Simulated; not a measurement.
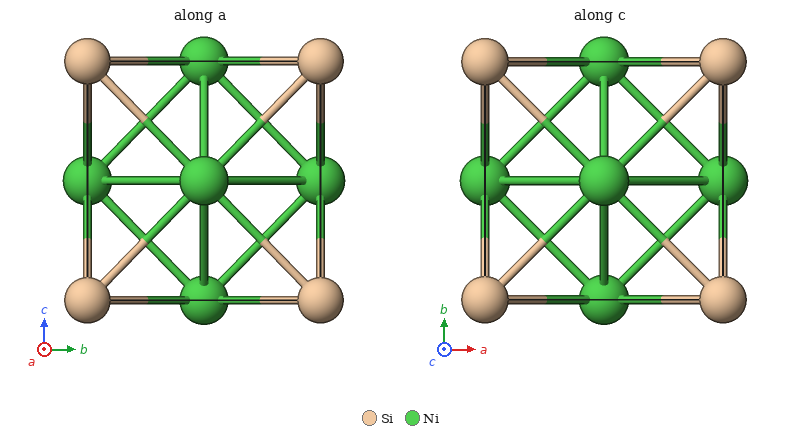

View along the a axis and along the c axis, drawn as a ball-and-stick model. Atoms at the boundary of the simulation cell (the box) are drawn once for each face, edge or corner they touch.

This input was run:
```yaml
crystal:
  lattice:
    - [3.374714616, 0.0, 0.0]
    - [0.0, 3.374714616, 0.0]
    - [0.0, 0.0, 3.46124576]
  atoms:
    - { symbol: Si, position: [0.0, 0.0, 0.0] }
    - { symbol: Ni, position: [0.0, 0.5, 0.5] }
    - { symbol: Ni, position: [0.5, 0.0, 0.5] }
    - { symbol: Ni, position: [0.5, 0.5, 0.0] }
basis:
  ecutwfc: 420
kpoints:
  mp_grid: { grid: [14, 14, 14] }
hamiltonian:
  xc: pbesol
scf:
  occupations: { method: gaussian, width: 0.15 }
output:
  forces: true
  stress: true
  eigenvalues: true
```
Run as:
```sh
dft run input.yaml --threads 2 --pin off --max-ram 5120MiB --backend cpu --events-out ev --progress --plain --runs-dir out
```

All computed values are from the program, DFT PBEsol, scalar-relativistic, plane waves, PAW. Settings: a plane-wave cutoff of 420 eV, k-point mesh 14×14×14, Gaussian smearing of 0.15 eV, no spin polarisation (a spin-restricted run, not always the ground state).

What is the band gap, if any?

A metal: bands cross the Fermi level.

What is the pressure at this volume?

The computed pressure is 13.7 GPa (compressed: it would expand). The stress isn't hydrostatic: its largest component is 15.5 GPa in size.

Provenance: a structure as deposited in the Crystallography Open Database. The cell was then strained or its atoms displaced on purpose. It was the input of a calculation with the program.

At this level of theory the run's own cell isn't at rest (compressed, at 14 GPa), so its distances can differ from those at equilibrium, the more so the softer the solid.

Cost: the PBEsol single point behind this (4 atoms in its input) needed 6.3 s on 2 threads of Intel Xeon Platinum 8488C (Sapphire Rapids), with a peak memory of 0.62 GiB. The host was shared, and the program was a development build.
